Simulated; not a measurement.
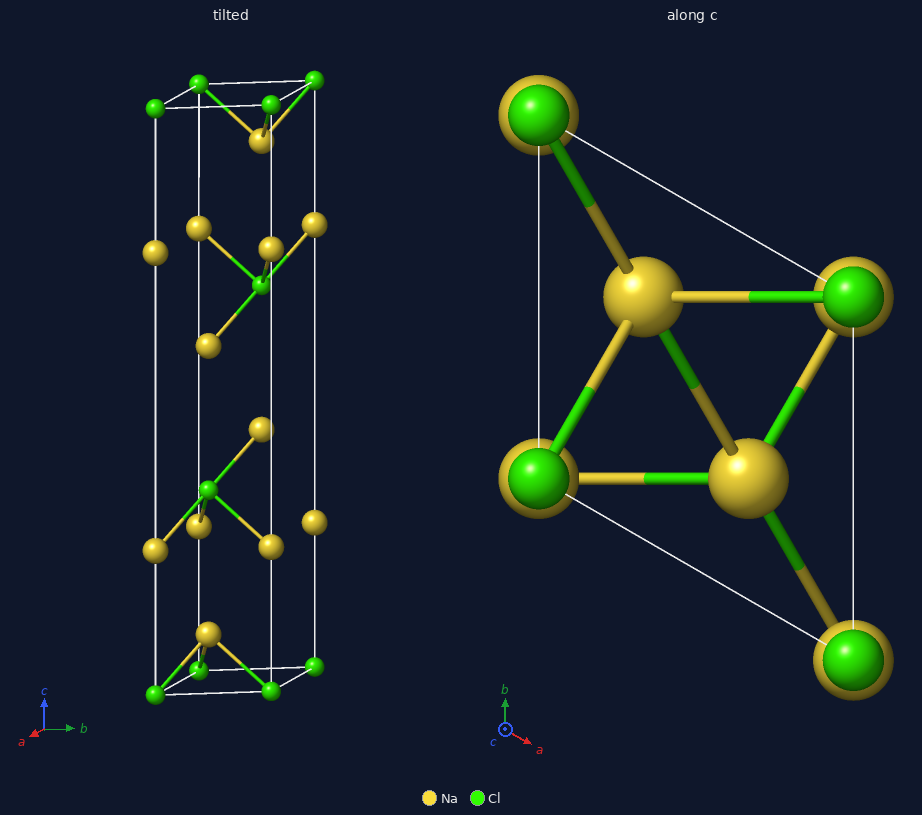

We look at a ball-and-stick model of the crystal slightly off an axis and along the c axis. Thin lines show the conventional unit cell, with boundary atoms drawn in all their periodic places. Cell: a = 3.82 Å, b = 3.82 Å, c = 19.68 Å, α = 90.00°, β = 90.00°, γ = 120.00°.

The initial geometry was a structure listed in the Materials Project. Earlier steps of the study may have refined or changed the cell and positions. It went into a calculation with the program.

Q: Characterise what is shown.

A: The formula is Na₂Cl. It is rhombohedral (trigonal R), space group R-3m (No. 166). In the cell are 6 Na, 3 Cl, which makes 3 formula units. The neighbours of Na are three Cl in a trigonal pyramidal arrangement at about 2.8 Å. Cl bonds to six Na in an octahedral arrangement at about 2.8 Å. The contacts within bonding distance build Na2Cl layers parallel to (001).

The numbers come from DFT LDA, scalar-relativistic, plane waves, PAW, using plane waves up to 420 eV, k-points about 0.16 Å⁻¹ apart, Gaussian smearing of 0.1 eV, no spin polarisation.

Q: How large a gap does the method give, if there is one?

A: No gap: in this calculation bands cross the Fermi level.

Q: What charge does Bader's analysis assign to each element?

A: Na +0.48 e; Cl -0.96 e.

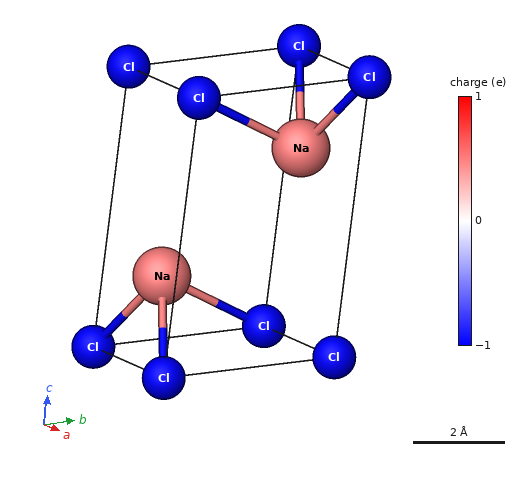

The atoms coloured by those charges. The run's cell of 3 atoms is drawn in a reduced setting, so axes and origin can differ from the first picture.

Q: Is the structure in equilibrium?

A: No. The largest force is 0.15 eV/Å, on Na. The pressure is -0.9 GPa, so the cell would contract.

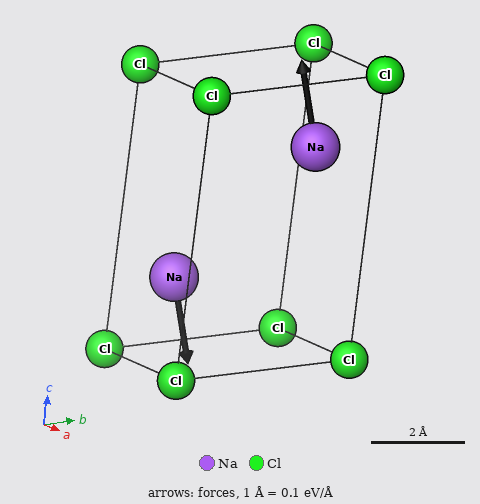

The forces as arrows. The run's cell of 3 atoms is drawn in a reduced setting, so axes and origin can differ from the first picture.

Time and hardware: the LDA single point behind this (3 atoms in its input) took 1.7 min of wall time on one thread of Arm Neoverse N1. Command: `dft run input.yaml --threads 1 --pin off --max-ram 2560MiB --backend cpu --events-out ev --progress --plain --runs-dir out`. The host was shared, so the time is rough. The program was a development build.
